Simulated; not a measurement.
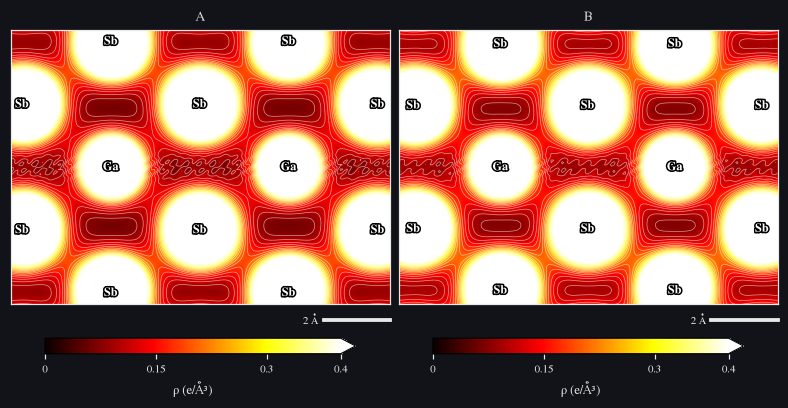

GaSb₃. The valence pseudo-density of two cells that differ in size, on the (101̄) plane of each (indices in the axes of the calculation cell), at one length scale and on one colour scale; one has 26.0 and the other 27.5 Å³ an atom.

Theory: Kohn-Sham DFT of a periodic cell, r2SCAN, built-in PAW.

The density is the valence pseudo-density of a PAW calculation; it isn't the true density close to the nuclei.

Which is the denser cell? Describe the effect of the change.

Answer. Panel B is the smaller cell, by 6 % in volume. From the larger cell to the smaller, the shortest Ga–Sb contact goes from 3.29 to 3.23 Å, and the density at its midpoint from 0.14 to 0.16 e/Å³; the pressure goes from −3.9 to −1.5 GPa.

Timing: of two timed runs behind this (inputs of 4 atoms), the shorter took 5 s of wall time and the longer 12 s, on 2 threads of Arm Neoverse V2. The hosts were shared, so the times are rough. The program was a development build.
